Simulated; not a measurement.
System: LiAg, space group Pm-3m (No. 221).

Starting cell:
```xyz
2
Lattice="3.1680 0.0000 0.0000 0.0000 3.1680 0.0000 0.0000 0.0000 3.1680" Properties=species:S:1:pos:R:3 pbc="T T T"
Li    0.0000    0.0000    0.0000
Ag    1.5840    1.5840    1.5840
```

Method: periodic Kohn-Sham DFT of a crystal at fixed atoms, scaled to the stated factor times the given cell; pressure positive in compression, energy less spherical unpolarised free atoms. Level: LDA.

method all-electron LAPW; relativity scalar; k mesh 13×13×13; occupations Fermi–Dirac; smearing width 0.05 eV; basis error target 0.5 (meV/atom); nucleus Gaussian.

V(given) is 15.90 Å³/atom.

What does the calculation give for the energy less free atoms and pressure against V/V(given)? The V/V(given) takes the values 0.94, 0.96, 0.98, 0.99, 1.00, 1.01, 1.02, 1.04, 1.06.

The energy less free atoms rises from −3.1292 eV/atom at V/V(given) 0.94 to −3.0693 eV/atom at 1.06. The pressure falls from −2.762 GPa at V/V(given) 0.94 to −6.762 GPa at 1.06.

| V/V(given) | energy less free atoms (eV/atom) | pressure (GPa) |
| --- | --- | --- |
| 0.94 | −3.1292 | −2.762 |
| 0.96 | −3.1228 | −3.671 |
| 0.98 | −3.1147 | −4.467 |
| 0.99 | −3.1101 | −4.826 |
| 1.00 | −3.1052 | −5.163 |
| 1.01 | −3.0999 | −5.477 |
| 1.02 | −3.0943 | −5.771 |
| 1.04 | −3.0823 | −6.301 |
| 1.06 | −3.0693 | −6.762 |

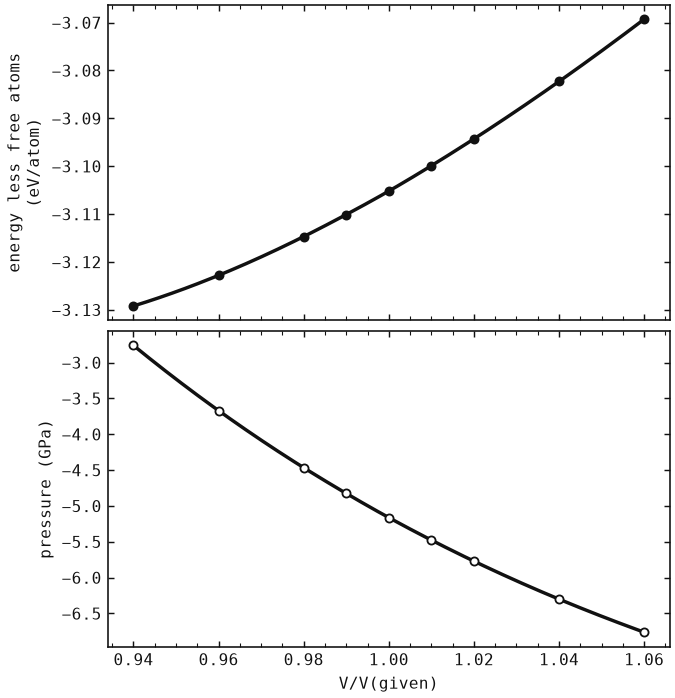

Limits of the calculation: the volumes run don't bracket the minimum of the energy, so any equilibrium value is extrapolated.

Timing: 8 timed runs behind this (inputs of 2 atoms) took 12 to 18 s of wall time each (median 12 s), on one thread of Arm Neoverse V2. Launch command: `dft run input.yaml --threads 1 --pin off --max-ram 3072MiB --backend cpu --events-out ev --progress --plain --runs-dir out`. The hosts were shared, and the program was a development build.
